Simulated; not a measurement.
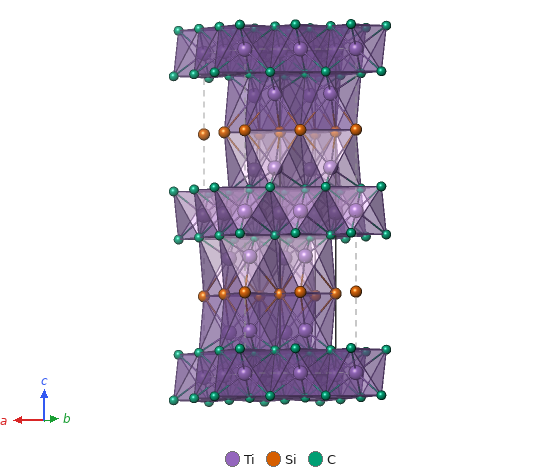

Polyhedra are drawn about Ti (bonds: C–Ti below 2.4 Å and Si–Ti below 3 Å); other atoms are plain spheres.

System Ti₃SiC₂ (space group P6_3/mmc, No. 194); source of the atomic positions: a calculation's input that goes back to an entry of the Crystallography Open Database (an earlier step may have relaxed or displaced it).

Sharing among the drawn polyhedra:

```
  site          polyhedron  corner-sharing neighbours  edge-sharing  face-sharing   bond (Å)
Ti(2a)     TiC6 octahedron                          6            12             0       2.18
Ti(4f)  TiSi3C3 octahedron                          9             9             1  2.09–2.68
```

They form a three-dimensional framework of corner-, edge- and face-sharing octahedra.

A run of the PBE single point behind this (12 atoms in its input) needed 2.8 s of wall time on 4 threads of AMD EPYC 9R45 (Zen 5), with a peak memory of 0.74 GiB. The host was shared with other jobs. The program was a development build.
